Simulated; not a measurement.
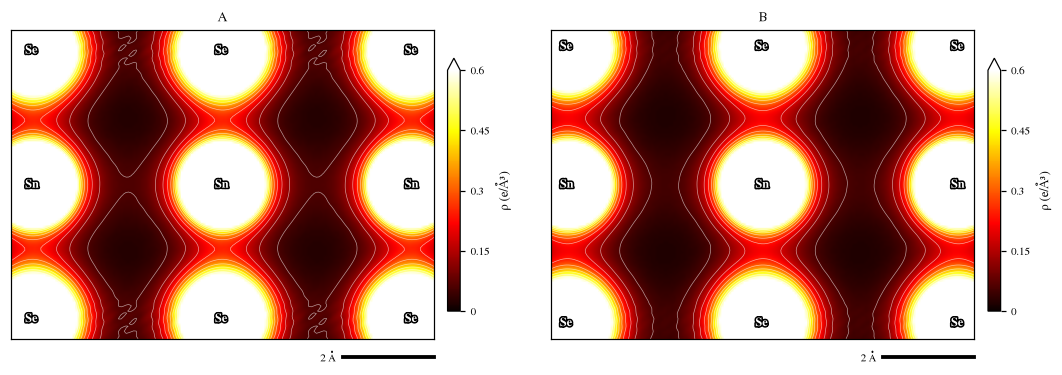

SnSe. The valence pseudo-density of two cells that differ in size, on the (11̄0) plane of each (indices in the axes of the calculation cell), at one length scale and on one colour scale: B has 27.9 Å³ an atom and A 25.5.

These are results of DFT PBE+D3(BJ), scalar-relativistic, plane waves, PAW, not measurements.

The density is the valence pseudo-density of a PAW calculation; it isn't the true density close to the nuclei.

Question: What does the compression do to the bonding and the properties?

Answer: From the larger cell to the smaller, the shortest Sn–Se contact goes from 3.03 to 2.94 Å, and the density at its midpoint from 0.22 to 0.25 e/Å³; the pressure goes from −2.2 to 2.7 GPa.

Timing: of two timed runs behind this (PBE+D3(BJ) single point; inputs of 2 atoms), the shorter took 3.3 s of wall time and the longer 3.7 s, on 2 threads of AMD EPYC (Zen 3). The hosts were shared with other jobs. The program was a development build.
